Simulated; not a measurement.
# SnO$_{2}$: what the fields show

Input file:

```
crystal:
  lattice:
    - [4.7034523208, 0.0, 0.0]
    - [0.0, 5.6951729271, 0.0]
    - [0.0, 0.0, 5.2043295035]
  atoms:
    - { symbol: Sn, position: [0.5, 0.6673206304, 0.75] }
    - { symbol: Sn, position: [0.0, 0.8326793696, 0.25] }
    - { symbol: Sn, position: [0.5, 0.3326793696, 0.25] }
    - { symbol: Sn, position: [0.0, 0.1673206304, 0.75] }
    - { symbol: O, position: [0.7310207142, 0.6049099314, 0.0776301508] }
    - { symbol: O, position: [0.2310207142, 0.8950900686, 0.9223698492] }
    - { symbol: O, position: [0.7689792858, 0.8950900686, 0.5776301508] }
    - { symbol: O, position: [0.2689792858, 0.6049099314, 0.4223698492] }
    - { symbol: O, position: [0.7310207142, 0.3950900686, 0.5776301508] }
    - { symbol: O, position: [0.2310207142, 0.1049099314, 0.4223698492] }
    - { symbol: O, position: [0.7689792858, 0.1049099314, 0.0776301508] }
    - { symbol: O, position: [0.2689792858, 0.3950900686, 0.9223698492] }
basis:
  ecutwfc: 420
kpoints:
  mp_grid: { grid: [6, 6, 6] }
  band_path:
    path:
      - [[0.0, 0.0, 0.0], [0.5, 0.0, 0.0], [0.5, 0.5, 0.0], [0.0, 0.5, 0.0], [0.0, 0.0, 0.0], [0.0, 0.0, 0.5], [0.5, 0.0, 0.5], [0.5, 0.5, 0.5], [0.0, 0.5, 0.5], [0.0, 0.0, 0.5]]
      - [[0.5, 0.0, 0.0], [0.5, 0.0, 0.5]]
      - [[0.0, 0.5, 0.0], [0.0, 0.5, 0.5]]
      - [[0.5, 0.5, 0.0], [0.5, 0.5, 0.5]]
    npoints: 10
hamiltonian:
  xc: lda
scf:
  occupations: { method: gaussian, width: 0.02 }
  n_extra_bands: 30
output:
  forces: true
  stress: true
  eigenvalues: true
  populations: true
  dos: { projected: true, de: 0.02, nscf_kmesh: { grid: [9, 9, 9] } }
  bader: false
  write_density: true
  write_potential: true
  elf: true
  volumetric_format: npy
```

Command:

```sh
dft run input.yaml --threads 2 --pin off --max-ram 5120MiB --backend cpu --events-out ev --progress --plain --runs-dir out
```

Below, planes, directions and counts refer to the conventional cell (a = 4.70 Å, b = 5.70 Å, c = 5.20 Å, α = 90.00°, β = 90.00°, γ = 90.00°).

Space group Pbcn; a cell that goes back to a database of computed crystals (as listed there, or changed since), not necessarily the ambient phase.

These are results of DFT LDA, scalar-relativistic, plane waves, PAW, not measurements.

In a PAW calculation such maps are meaningful between the atoms, not at the nuclei.

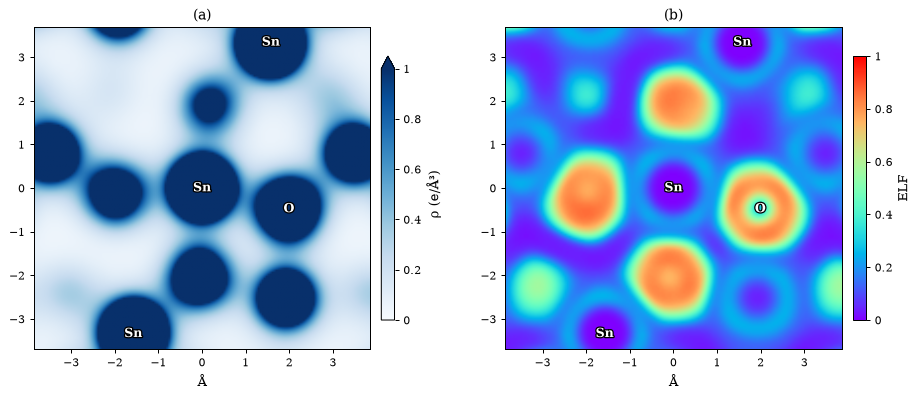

Figure 1. (a) valence charge density (pseudo); (b) electron localisation function on the (111) plane of the conventional cell.

Q: What do the fields say about this system?

A: Atoms in the plane: Sn and O.
Atoms just off the plane (Sn, 0.5 Å away and O, 0.4 Å away) can leave unmarked features too.
Between the atoms the lowest density in this plane is 0.05 e/Å³.
The ELF also peaks beside O, away from the bonds: lone-pair regions.

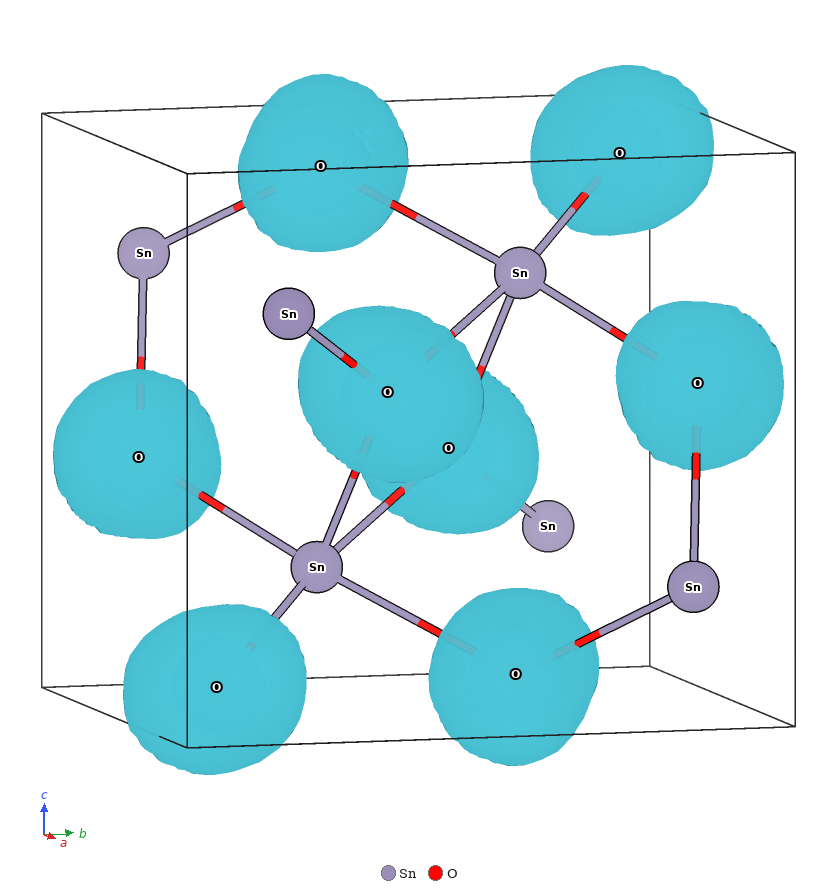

Figure 2. Isosurface of the electron localisation function at 0.75 (cyan), seen slightly off an axis. Core shells and regions of very low density are left out. Sticks mark near contacts.

Q: Describe the localisation domains.

A: At this value the surface marks out eight regions wrapped around O (the valence shell of each), counted in one cell of 12 atoms. Regions shared between cells count once.


Sn–O (2.02 Å): the ELF peaks at about 0.80 in the valence shell of O, 0.6 Å from its nucleus, and is about 0.25 at the midpoint; no shared electron pair shows on this line. Sn–O (2.10 Å): the ELF peaks at about 0.85 in the valence shell of O, 0.6 Å from its nucleus, and is about 0.25 at the midpoint (no shared electron pair shows on this line).

Q: Does the calculation make it a metal, or give it a gap?

A: It is gapped, with a Kohn–Sham gap of 1.5 eV at the computed k-points, an upper bound to the gap of this method.

Timing: a run of the LDA single point behind this (12 atoms in its input) took 92 s on 2 threads of Arm Neoverse V1, with a peak memory of 1.1 GiB. The host was shared, so the time is rough. The program was a development build.
